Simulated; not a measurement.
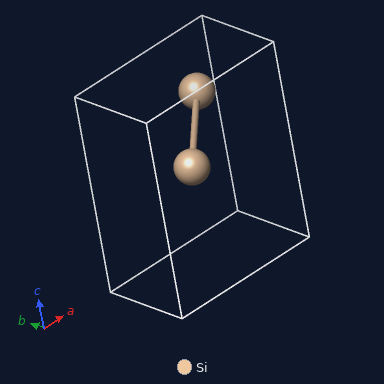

System: substitution (removed Si, added Se) in Si. The picture shows the cell.

The given structure:
```xyz
2
Lattice="0.0000 2.7169 2.7169 2.7169 0.0000 2.7169 2.7169 2.7169 0.0000" Properties=species:S:1:pos:R:3 pbc="T T T"
Si    4.0754    4.0754    4.0754
Si    2.7169    2.7169    2.7169
```

Computed with an electronic-structure code: charge states of a point defect in a periodic supercell, each relaxed, energies over the elements' standard states with the Fermi level at the host's valence band top, point-charge and potential alignment terms added, no band filling term, levels over that top; plane waves with PAW datasets; energies extrapolated to zero smearing. Level: PBEsol, allowed.

| setting | value |
| --- | --- |
| host atoms in supercell | 32 |
| wave cutoff | 420 eV |
| k mesh | 3×3×3 |
| occupations | Gaussian |
| smearing width | 0.02 eV |
| k shift | (0, 0, 0) (mesh steps) |
| start displacement | 0.06 Å |
| defect kind | substitution |
| removed element | Si |
| added element | Se |
| defect place | (0.75, 0.75, 0.75) (fraction of the host cell vector) |
| host gap | 0.464 eV |
| static dielectric xx yy zz | (13.29, 13.29, 13.29) |

Predict the formation energy of each charge state against the Fermi level.

The stable charge changes at 0.31 eV (+1/0) above the valence band top. Of the charges run, the lowest is +1 at the valence band top, +1 at mid-gap and 0 at the conduction band bottom, 0.46 eV higher. With the Fermi level at mid-gap the formation energy is 1.0 eV against the elements' standard states.

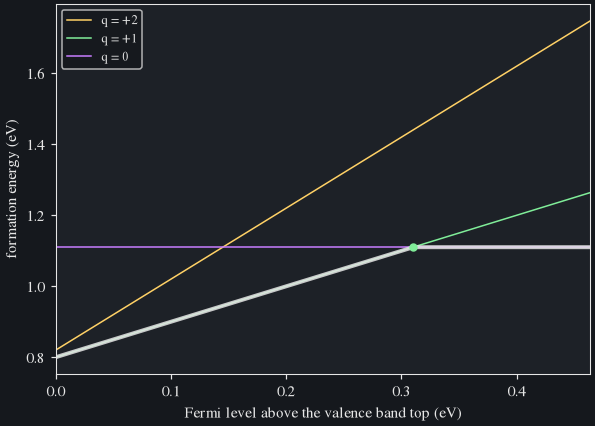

The thick line follows the lowest charge state; the axis spans the host's computed gap.

Limits of the calculation: a crossing between the sampled k points may be missed; charged cell in a neutralising background; coarse k mesh; fractional moment from partly filled bands; narrow smearing for a metal; odd k mesh can miss points on the zone edge; potential alignment in doubt; random start near the defect, other minima possible; small supercell.

Wall times with 32 atoms in the input: PBEsol single point, 8.7 s; PBEsol relaxation (3 runs), 2.6 to 6.1 min each. They ran on 4 threads of Arm Neoverse V1. Launch command: `dft run input.yaml --threads 4 --pin off --max-ram 8192MiB --backend cpu --events-out ev --progress --plain --runs-dir out`. The times give a sense of scale, and aren't a controlled comparison. The machines were shared, so the times are rough. The program was a development build.
